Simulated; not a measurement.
# Run report: ZrSe2, geometry relaxation

System: ZrSe2 (P-3m1, 3 atoms in the cell).
Method: DFT r2SCAN, scalar-relativistic, plane waves, PAW, no spin polarisation.

The structure derives from an entry of the Crystallography Open Database. It belongs to a series of runs on one base structure; here: film's bulk on the substrate's plane, third vector and atoms relaxed. Figures and captions count atoms from 1; the log counts them from 0 in places.

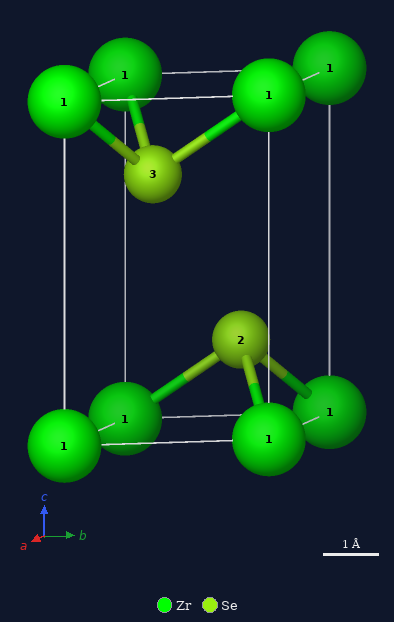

**Figure 1.** The starting structure (ball-and-stick view of the cell of the calculation, seen slightly off an axis; atoms are numbered from 1 in the order of the input). An atom can appear more than once, as a periodic image. Near neighbours in the periodic cell (some may lie outside the picture): Zr has 6 Se at 2.70 Å; Se has 3 Zr at 2.70 Å.

Key numbers:

| quantity | value |
| --- | --- |
| outcome | converged |
| space group (tolerance 0.01 Å) | P-3m1 (164) |
| electrons treated | 44 |
| free energy | −15156.0152 eV |
| Fermi energy | 8.021 eV |
| gap on the k-point mesh | 0.90 eV |
| pressure | −0.66 GPa |
| final volume | 81.71 Å³ |
| largest force (length of the vector) at the end | 0.007 eV/Å |
| final cell | a = 3.841 Å, b = 3.841 Å, c = 6.397 Å, α = 90.00°, β = 90.00°, γ = 120.00° |
| hardware | 2 threads of Arm Neoverse V2, 24 GiB of memory available, shared host |
| wall time | 22 s (CPU time 44 s) |
| peak memory | 0.61 GiB |

Input file:
```yaml
crystal:
  lattice:
    - [3.840567649, 0.0, 0.0]
    - [-1.9202838245, 3.326029149, 0.0]
    - [0.0, 0.0, 6.354591857]
  atoms:
    - { symbol: Zr, position: [0.0, 0.0, 0.0] }
    - { symbol: Se, position: [0.3333333333, 0.6666666667, 0.243425587] }
    - { symbol: Se, position: [0.6666666667, 0.3333333333, 0.756574413] }
basis:
  ecutwfc: 500
kpoints:
  mp_grid: { grid: [9, 9, 4] }
hamiltonian:
  xc: r2scan
scf:
  occupations: { method: gaussian, width: 0.02 }
output:
  forces: true
  stress: true
  eigenvalues: true
relax:
  adjacent_minimum: "off"
  f_tol: 0.01
  max_steps: 50
  cell: { fix: [a, b, gamma], stress_tol: 0.1 }
```

Command:
```bash
dft run input.yaml --threads 2 --pin off --max-ram 5120MiB --backend cpu --events-out ev --progress --plain --runs-dir out
```

Output:
```
Engine: dft, aarch64-unknown-linux-gnu
Pseudopotentials: kind: paw
Pseudopotential: Zr, paw, valence charge 12, recommended cutoff 500 eV (meta_gga), Zr.paw
Pseudopotential: Se, paw, valence charge 16, recommended cutoff 500 eV (meta_gga), Se.paw
Functional definition: r2SCAN
  parameter k0 = 0.174
  parameter k1 = 0.065
  parameter a1 = 4.9479
  exchange = r2scan_x(k0 = k0, k1 = k1, a1 = a1)
  correlation = r2scan_c
Crystal: 3 atoms, lattice volume = 81.173 Å³
Basis set: ecut = 500 eV, 2033 PW (Γ), exchange–correlation on 120×120×192 points (64 copies of the dense FFT grid, shifted against one another)
Bands: 27, of which v1, the nominal top of the filled ones, is band 22 counted from 1 (21 counted from 0)
Symmetry: 12 space group operations
Space group: P-3m1 (ITA 164), of the structure as read, at distance tolerance 4.3e-5 Å
k-points: 43 of 324
Non-local potential: Zr, projectors of the file, l = 0: 3, l = 1: 2, l = 2: 2, l = 3: 2
Non-local potential: Se, projectors of the file, l = 0: 2, l = 1: 2, l = 2: 3, l = 3: 1
PAW form: soft (Blöchl's): semilocal exchange-correlation on the pseudo side does not see the compensation charge
PAW frozen core: Zr, regenerated for the run's functional (the file was generated under x = pbe(κ = 0.804, μ = 0.2195149727645171), c = pbe(β = 0.06672455060314922))
PAW frozen core: Se, regenerated for the run's functional (the file was generated under x = pbe(κ = 0.804, μ = 0.2195149727645171), c = pbe(β = 0.06672455060314922))
PAW one-centre angular grid: Zr, 590 points (default); XC on 160 Gauss nodes
PAW one-centre angular grid: Se, 590 points (default); XC on 160 Gauss nodes
Initial density: superposition of atomic densities (neutral atoms: chi_scale 0, normalization atom), corrected by the library's trained network
Initial wavefunctions: pseudopotential atomic-orbital guess
Functional: x = r2scan, c = r2scan; τ floored in thin density (d = 2e-4 eV/Å³)
SCF iter   1: F=—  HF=-15156.027982 eV  |F-HF|=—  |Δ(HF+E_count)|=         —  Δρ=9.82e-3  dr2=2.30e-1  dr2_τ=2.27e-2  ethr=1.77e-3  ⟨swp⟩=5.8  Hψ=4431  notcnv=0
preconditioner: auto → Resta (q_TF=auto, 2.464 Å⁻¹)  ε∞=4.8  [insulator: Δε(μ)=1.094 eV  Ē_g=8.457 eV  σ=0.020 eV  W_gap=1.00  n_scr=22 (ndim 8)  ℏωp=16.5 eV  f_vac=0.101  D(μ)=0.00/eV (n_scr^D=0)  ε∞_Penn≈4.8]
SCF iter   2: F=—  HF=-15156.012548 eV  |F-HF|=—  |Δ(HF+E_count)|=   1.54e-2  Δρ=2.93e-3  dr2=6.42e-3  dr2_τ=4.61e-3  ethr=5.23e-4  ⟨swp⟩=2.6  Hψ=1955  notcnv=0  defer=43
SCF iter   3: F=—  HF=-15156.014484 eV  |F-HF|=—  |Δ(HF+E_count)|=   1.94e-3  Δρ=1.56e-3  dr2=1.46e-3  dr2_τ=8.80e-5  ethr=1.46e-5  ⟨swp⟩=2.1  Hψ=2236  notcnv=0  defer=43
SCF iter   4: F=—  HF=-15156.014985 eV  |F-HF|=—  |Δ(HF+E_count)|=   5.01e-4  Δρ=4.90e-4  dr2=1.42e-4  dr2_τ=7.77e-6  ethr=3.32e-6  ⟨swp⟩=2.1  Hψ=1607  notcnv=0  defer=43
SCF iter   5: F=—  HF=-15156.015046 eV  |F-HF|=—  |Δ(HF+E_count)|=   6.08e-5  Δρ=1.01e-4  dr2=1.13e-5  dr2_τ=6.11e-7  ethr=3.23e-7  ⟨swp⟩=3.0  Hψ=2117  notcnv=0  defer=43
SCF iter   6: F=—  HF=-15156.015051 eV  |F-HF|=—  |Δ(HF+E_count)|=   5.14e-6  Δρ=2.43e-5  dr2=4.60e-7  dr2_τ=3.15e-8  ethr=2.57e-8  ⟨swp⟩=2.0  Hψ=1461  notcnv=0  defer=43
SCF iter   7: F=-15156.015052 eV  HF=-15156.015052 eV  |F-HF|=9.50e-9  |Δ(HF+E_count)|=   3.04e-7  Δρ=4.46e-6  dr2=4.41e-8  dr2_τ=2.26e-9  ethr=2.27e-10  ⟨swp⟩=8.9  Hψ=5149  notcnv=0
SCF 1 converged in 7 iterations: F = -15156.015052 eV  dr2 = 4.41e-8
  greatest PAW one-centre occupation: 1.000 electrons in one spin orbital (limit 2), on the Se atom at site 2 (counted from 0), in its partial waves of l = 2
relax step   1: F+E_penalty+E_count = -15156.01505163 eV  Δ(F+E_penalty+E_count) = +0.000e0 eV  max|allowed force component| = 4.933e-3 eV/Å  Δτ_max = 0.0000 Å  P = -0.607 GPa  Ω = 81.173 Å³  fix = [a, b, gamma]  reactions: a -0.985, b -0.985 GPa  (7 SCF iters, dr2 threshold 1.00e-7 eV, accepted)
Crystal: 3 atoms, lattice volume = 81.428 Å³
Initial density: handed on by an earlier stage of this run
Initial wavefunctions: those handed on with the density
iter 1 solved again at ethr=5.12e-7 eV; its pass at ethr=3.10e-3 eV (dr2=2.25e-4 eV) is discarded
SCF iter   1: F=—  HF=-15156.014853 eV  |F-HF|=—  |Δ(HF+E_count)|=         —  Δρ=3.34e-4  dr2=2.36e-4  dr2_τ=2.06e-4  ethr=5.12e-7  ⟨swp⟩=2.0  Hψ=5453  notcnv=0
preconditioner: auto → Resta (q_TF=auto, 2.462 Å⁻¹)  ε∞=5.0  [insulator: Δε(μ)=0.891 eV  Ē_g=8.216 eV  σ=0.020 eV  W_gap=1.00  n_scr=22 (ndim 8)  ℏωp=16.5 eV  f_vac=0.109  D(μ)=0.00/eV (n_scr^D=0)  ε∞_Penn≈5.0]
SCF iter   2: F=—  HF=-15156.015141 eV  |F-HF|=—  |Δ(HF+E_count)|=   2.88e-4  Δρ=1.61e-4  dr2=1.92e-5  dr2_τ=2.80e-6  ethr=5.12e-7  ⟨swp⟩=2.0  Hψ=1737  notcnv=0
SCF iter   3: F=—  HF=-15156.015144 eV  |F-HF|=—  |Δ(HF+E_count)|=   3.24e-6  Δρ=7.48e-5  dr2=4.62e-6  dr2_τ=2.27e-7  ethr=4.35e-8  ⟨swp⟩=2.0  Hψ=1487  notcnv=0
SCF iter   4: F=—  HF=-15156.015145 eV  |F-HF|=—  |Δ(HF+E_count)|=   1.52e-6  Δρ=1.91e-5  dr2=4.40e-7  dr2_τ=8.22e-9  ethr=1.05e-8  ⟨swp⟩=3.0  Hψ=2055  notcnv=0
SCF iter   5: F=—  HF=-15156.015145 eV  |F-HF|=—  |Δ(HF+E_count)|=   1.57e-7  Δρ=7.25e-6  dr2=6.51e-8  dr2_τ=1.64e-9  ethr=1.25e-10  ⟨swp⟩=5.5  Hψ=4610  notcnv=0
SCF iter   6: F=-15156.015146 eV  HF=-15156.015146 eV  |F-HF|=4.27e-9  |Δ(HF+E_count)|=   2.24e-8  Δρ=2.11e-6  dr2=4.80e-9  dr2_τ=1.90e-10  ethr=1.25e-10  ⟨swp⟩=4.5  Hψ=3781  notcnv=0
SCF 2 converged in 6 iterations: F = -15156.015146 eV  dr2 = 4.80e-9
relax step   2: F+E_penalty+E_count = -15156.01514552 eV  Δ(F+E_penalty+E_count) = -9.389e-5 eV  max|allowed force component| = 1.021e-2 eV/Å  Δτ_max = 0.0030 Å  P = -0.698 GPa  Ω = 81.428 Å³  energy of the carried Pulay correction = -3.979e-5 eV  fix = [a, b, gamma]  reactions: a -1.047, b -1.047 GPa  (6 SCF iters, dr2 threshold 5.51e-8 eV, accepted)
Crystal: 3 atoms, lattice volume = 81.714 Å³
Basis set: ecut = 500 eV, 2057 PW (Γ), exchange–correlation on 120×120×192 points (64 copies of the dense FFT grid, shifted against one another)
iter 1 solved again at ethr=9.07e-7 eV; its pass at ethr=3.10e-3 eV (dr2=3.99e-4 eV) is discarded
SCF iter   1: F=—  HF=-15156.014672 eV  |F-HF|=—  |Δ(HF+E_count)|=         —  Δρ=5.33e-4  dr2=4.05e-4  dr2_τ=3.86e-4  ethr=9.07e-7  ⟨swp⟩=2.0  Hψ=5452  notcnv=0
preconditioner: auto → Resta (q_TF=auto, 2.461 Å⁻¹)  ε∞=5.0  [insulator: Δε(μ)=0.902 eV  Ē_g=8.217 eV  σ=0.020 eV  W_gap=1.00  n_scr=22 (ndim 8)  ℏωp=16.4 eV  f_vac=0.112  D(μ)=0.00/eV (n_scr^D=0)  ε∞_Penn≈5.0]
SCF iter   2: F=—  HF=-15156.015142 eV  |F-HF|=—  |Δ(HF+E_count)|=   4.70e-4  Δρ=2.60e-4  dr2=4.27e-5  dr2_τ=2.95e-6  ethr=9.07e-7  ⟨swp⟩=2.0  Hψ=1794  notcnv=0
SCF iter   3: F=—  HF=-15156.015146 eV  |F-HF|=—  |Δ(HF+E_count)|=   3.90e-6  Δρ=9.24e-5  dr2=7.05e-6  dr2_τ=7.97e-7  ethr=9.71e-8  ⟨swp⟩=2.1  Hψ=1578  notcnv=0
SCF iter   4: F=—  HF=-15156.015149 eV  |F-HF|=—  |Δ(HF+E_count)|=   3.34e-6  Δρ=2.92e-5  dr2=9.38e-7  dr2_τ=1.57e-8  ethr=1.60e-8  ⟨swp⟩=2.1  Hψ=2064  notcnv=0
SCF iter   5: F=—  HF=-15156.015150 eV  |F-HF|=—  |Δ(HF+E_count)|=   7.92e-7  Δρ=9.46e-6  dr2=1.13e-7  dr2_τ=3.46e-9  ethr=2.13e-9  ⟨swp⟩=3.0  Hψ=1947  notcnv=0
SCF iter   6: F=—  HF=-15156.015150 eV  |F-HF|=—  |Δ(HF+E_count)|=   2.39e-8  Δρ=3.51e-6  dr2=1.30e-8  dr2_τ=4.97e-10  ethr=2.57e-10  ⟨swp⟩=2.0  Hψ=2064  notcnv=0
SCF iter   7: F=-15156.015150 eV  HF=-15156.015150 eV  |F-HF|=3.91e-10  |Δ(HF+E_count)|=   1.85e-8  Δρ=9.15e-7  dr2=1.87e-9  dr2_τ=3.36e-11  ethr=1.48e-11  ⟨swp⟩=4.1  Hψ=3583  notcnv=0
SCF 3 converged in 7 iterations: F = -15156.015150 eV  dr2 = 1.87e-9
relax step   3: F+E_penalty+E_count = -15156.01515022 eV  Δ(F+E_penalty+E_count) = -4.696e-6 eV  max|allowed force component| = 6.895e-3 eV/Å  Δτ_max = 0.0067 Å  P = -0.657 GPa  Ω = 81.714 Å³  energy of the carried Pulay correction = -8.415e-5 eV  fix = [a, b, gamma]  reactions: a -1.001, b -1.001 GPa  (7 SCF iters, dr2 threshold 6.51e-9 eV, accepted)
Initial wavefunctions: pseudopotential atomic-orbital guess (no wavefunctions were taken with the density)
iter 1 solved again at ethr=7.32e-8 eV; its pass at ethr=3.10e-3 eV (dr2=3.22e-5 eV) is discarded
SCF iter   1: F=—  HF=-15156.015215 eV  |F-HF|=—  |Δ(HF+E_count)|=         —  Δρ=4.31e-5  dr2=4.05e-8  dr2_τ=1.43e-7  ethr=7.32e-8  ⟨swp⟩=3.3  Hψ=7982  notcnv=0
preconditioner: auto → Resta (q_TF=auto, 2.461 Å⁻¹)  ε∞=5.0  [insulator: Δε(μ)=0.898 eV  Ē_g=8.215 eV  σ=0.020 eV  W_gap=1.00  n_scr=22 (ndim 8)  ℏωp=16.4 eV  f_vac=0.112  D(μ)=0.00/eV (n_scr^D=0)  ε∞_Penn≈5.0]
SCF iter   2: F=—  HF=-15156.015235 eV  |F-HF|=—  |Δ(HF+E_count)|=   1.96e-5  Δρ=2.19e-5  dr2=1.06e-8  dr2_τ=1.10e-7  ethr=9.20e-11  ⟨swp⟩=2.9  Hψ=2228  notcnv=0
SCF iter   3: F=—  HF=-15156.015239 eV  |F-HF|=—  |Δ(HF+E_count)|=   3.57e-6  Δρ=6.77e-7  dr2=3.19e-10  dr2_τ=7.05e-11  ethr=2.42e-11  ⟨swp⟩=2.2  Hψ=1609  notcnv=0
SCF iter   4: F=-15156.015239 eV  HF=-15156.015239 eV  |F-HF|=6.37e-11  |Δ(HF+E_count)|=   1.24e-9  Δρ=2.67e-7  dr2=1.17e-10  dr2_τ=6.72e-12  ethr=1.00e-12  ⟨swp⟩=5.0  Hψ=4395  notcnv=0
SCF 4 converged in 4 iterations: F = -15156.015239 eV  dr2 = 1.17e-10
relax step   4: F+E_penalty+E_count = -15156.01523850 eV  Δ(F+E_penalty+E_count) = -8.829e-5 eV  max|allowed force component| = 6.886e-3 eV/Å  Δτ_max = 0.0000 Å  P = -0.657 GPa  Ω = 81.714 Å³  fix = [a, b, gamma]  reactions: a -1.001, b -1.001 GPa  stress off target by 3.24e-2 GPa on what of the cell is left free  SCF on the basis re-selected at this cell (its energy is not comparable with the rows above)  (4 SCF iters)
```

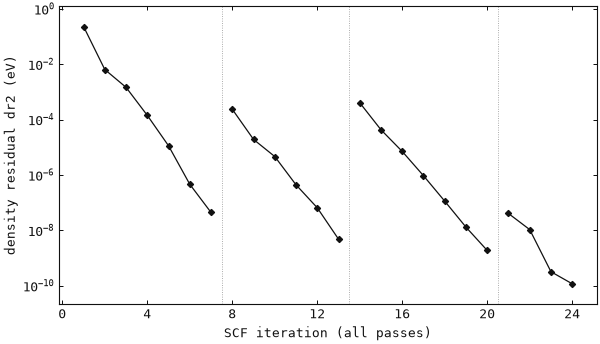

**Figure 2.** Convergence of the self-consistent field: density residual dr2 against the SCF iteration. The dotted lines part the SCF passes of the relaxation: geometry steps, rejected trials and re-solves on a re-selected basis. The passes take 7, 6, 7 and 4 iterations.

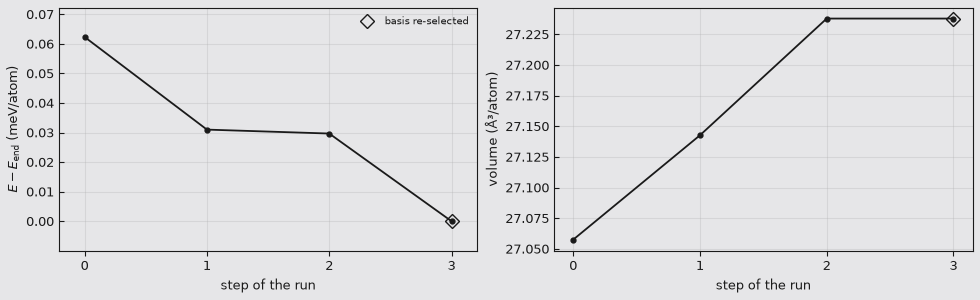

**Figure 3.** Progress of the relaxation, step by step (the first geometry is step 0 here and step 1 in the log).

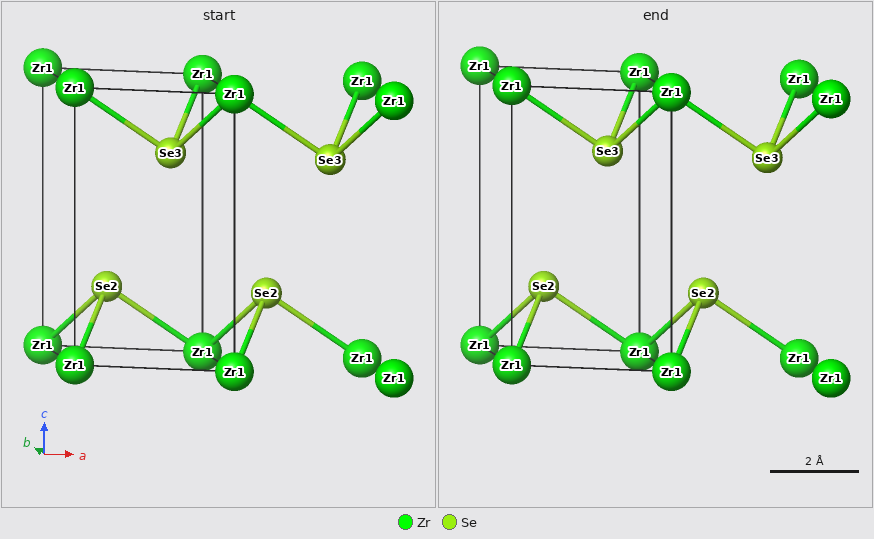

**Figure 4.** Before (left) and after (right) the relaxation, at one scale (ball-and-stick view of the cell of the calculation, repeated 2 × 1 × 1, seen slightly off an axis). The largest moves relative to the cell, 0.010 Å, are those of Se2 and Se3. Zr stays in place. The volume changes by +0.7 %, with a = b stay at 3.841 Å, c 6.355 → 6.397 Å (+0.7 %). The space group stays P-3m1 (No. 164). The energy falls by next to nothing (0.0 meV per atom) in 2 geometry steps. Largest force component: 0.0049 eV/Å at the start, 0.0069 eV/Å at the end. Pressure: −0.61 GPa at the start and −0.66 GPa at the end. A last SCF at the same geometry on a re-selected plane-wave basis shifts the energy by next to nothing (0.0 meV per atom). (Atoms are counted from 1 in the order of the input.)

```
basis re-selected at this cell: Δ(F+E_penalty+E_count) = -8.829e-5 eV, ΔP = +0.000 GPa vs the last step (what re-selecting the basis moved, of the pressure what is left beyond the Pulay correction that the steps carried, after the strain that the cell walked since its last selection, with what the two solves' SCF thresholds leave and, on support functions, any second-order correction that the steps lacked; it is no measure of the basis error at this ecutwfc). This SCF's stress stands 3.24e-2 GPa from its target on what of the cell is left free (relax.cell.stress_tol is 1.00e-1 GPa) and its largest allowed force component is 6.89e-3 eV/Å (relax.f_tol is 1.00e-2 eV/Å): within both
SCF converged after 4 iterations
Free energy (F): -15156.015239 eV
Harris-Foulkes:  -15156.015239 eV  (|F-HF|=6.37e-11)
Internal energy: -15156.015239 eV  (E = F + TS)
E sigma→0 (E₀):  -15156.015239 eV
Fermi energy:    8.021024 eV
--- Per-component energies (eV) ---
  E_band       = -966.758915
  E_kinetic    = 568.725251
  E_local      = -6150.271719  (includes V_loc(G=0)·N_el)
  E_nonlocal   = -1114.131008
  E_hartree    = 2897.158812
  E_xc         = -353.228033
  E_vxc        = -423.316864  (∫ρ·V_xc dr)
  E_paw        = -6819.461608  (= ΣΔE_a)
  E_vpaw       = 335.261016  (= ΣTr[D̂ρ^β])
  E_aug_tail   = -0.000407  (compensation charges beyond the density's cutoff)
  E_vtau       = 22.656779  (kinetic-family band-sum trace: ∫τ·v_τ [+ j·A + Jᵃ·Aᵃ] dr)
  E_ewald      = -4181.112244
  E_core_change = -3.694282  (= ΣΔE_core)
  E_smearing   = -0.000000  (= −TS)
  E_closure    = 0.000000  (closes the sum)
  Σ components = -15156.015239   (vs F -15156.015239, Δ=0.00e0)
--- Forces (eV/Å), atoms counted from 1 ---
  atom   1  Zr    -0.00000000     0.00000000     0.00000000
  atom   2  Se    -0.00000000    -0.00000000     0.00688588
  atom   3  Se    -0.00000000     0.00000000    -0.00688588
  max |Σ_I F_I| component: 4.63e-18 eV/Å
--- Stress (GPa, compression-positive) ---
       -1.001157      -0.000000      -0.000000
        0.000000      -1.001157       0.000000
       -0.000000       0.000000       0.032444
  P = ⅓ Tr σ = -0.6566 GPa (-6.566 kbar)
--- Band table (eV; the first three rows and the last of 43) ---
  k-point 0: bands = ["-43.5690", "-39.8596", "-39.8596", "-39.8595", "-39.8595", "-39.8522", "-39.8522", "-39.8519", "-39.8519", "-39.8518", "-39.8516", "-20.8877", "-20.7852", "-20.7852", "-5.8241", "-4.6449", "3.1874", "4.8941", "4.8941", "7.5376", "7.5725", "7.5725", "9.0256", "9.0256", "9.6533", "12.3105", "12.3105"]
  k-point 1: bands = ["-43.5690", "-39.8597", "-39.8597", "-39.8595", "-39.8595", "-39.8522", "-39.8522", "-39.8519", "-39.8519", "-39.8518", "-39.8516", "-20.8877", "-20.7851", "-20.7851", "-5.7448", "-4.7641", "3.5512", "4.9097", "4.9097", "6.7112", "7.5164", "7.5164", "9.0168", "9.0168", "9.8904", "12.4446", "12.4446"]
  k-point 2: bands = ["-43.5690", "-39.8598", "-39.8598", "-39.8594", "-39.8594", "-39.8522", "-39.8522", "-39.8519", "-39.8519", "-39.8517", "-39.8517", "-20.8878", "-20.7852", "-20.7852", "-5.6426", "-4.9051", "4.0991", "4.9258", "4.9258", "5.8415", "7.4615", "7.4615", "9.0076", "9.0076", "10.0054", "12.5848", "12.5848"]
  k-point 42: bands = ["-43.5586", "-39.8596", "-39.8595", "-39.8595", "-39.8570", "-39.8520", "-39.8520", "-39.8520", "-39.8517", "-39.8512", "-39.8512", "-20.9004", "-20.9004", "-20.8412", "-4.6858", "-4.6858", "4.0586", "4.0586", "4.3174", "5.4444", "5.6525", "5.6525", "9.7299", "10.2472", "10.2472", "12.6467", "12.6467"]
--- Relaxed structure (3 steps of the walk, 3 accepted, 1 SCFs on fresh bases) ---
  F+E_penalty+E_count = -15156.01523850 eV   max|allowed force component| = 6.886e-3 eV/Å   (the final SCF, on the basis selected at the relaxed cell)
  cell:  # Å, volume = 81.7136 Å³
    - [3.840567649007692, 2.2968278003499297e-111, -6.833232307082631e-33]
    - [-1.920283824503846, 3.3260291489933387, 2.708762722511774e-32]
    - [-1.1306245936533858e-32, 4.5224983746135434e-32, 6.396950281131975]
  atoms:
    - { symbol: Zr, position: [8.807607828879181e-34, 8.042330901842116e-37, -1.1838941059566842e-36] }
    - { symbol: Se, position: [0.3333333333333333, 0.6666666666666666, 0.24189764930204563] }
    - { symbol: Se, position: [0.6666666666666666, 0.3333333333333333, 0.7581023506979547] }
```

Trajectory as extended XYZ (Å, eV, eV/Å), 4 frames, from step=1 to step=4:
```
3
Lattice="3.8406 0.0000 0.0000 -1.9203 3.3260 0.0000 0.0000 0.0000 6.3546" Properties=species:S:1:pos:R:3:forces:R:3 step=1 energy=-15156.01505 pressure_GPa=-0.61
Zr    0.0000    0.0000    0.0000    0.0000   0.0000   0.0000
Se    0.0000    2.2174    1.5469    0.0000   0.0000   0.0049
Se    1.9203    1.1087    4.8077    0.0000   0.0000  -0.0049
3
Lattice="3.8406 0.0000 0.0000 -1.9203 3.3260 0.0000 0.0000 0.0000 6.3746" Properties=species:S:1:pos:R:3:forces:R:3 step=2 energy=-15156.01515 pressure_GPa=-0.70
Zr    0.0000    0.0000    0.0000    0.0000   0.0000   0.0000
Se    0.0000    2.2174    1.5487    0.0000   0.0000  -0.0102
Se    1.9203    1.1087    4.8259    0.0000   0.0000   0.0102
3
Lattice="3.8406 0.0000 0.0000 -1.9203 3.3260 0.0000 0.0000 0.0000 6.3970" Properties=species:S:1:pos:R:3:forces:R:3 step=3 energy=-15156.01515 pressure_GPa=-0.66
Zr    0.0000    0.0000    0.0000    0.0000   0.0000   0.0000
Se    0.0000    2.2174    1.5474    0.0000   0.0000   0.0069
Se    1.9203    1.1087    4.8495    0.0000   0.0000  -0.0069
3
Lattice="3.8406 0.0000 0.0000 -1.9203 3.3260 0.0000 0.0000 0.0000 6.3970" Properties=species:S:1:pos:R:3:forces:R:3 step=4 energy=-15156.01524 pressure_GPa=-0.66
Zr    0.0000    0.0000    0.0000    0.0000   0.0000   0.0000
Se    0.0000    2.2174    1.5474    0.0000   0.0000   0.0069
Se    1.9203    1.1087    4.8495    0.0000   0.0000  -0.0069
```
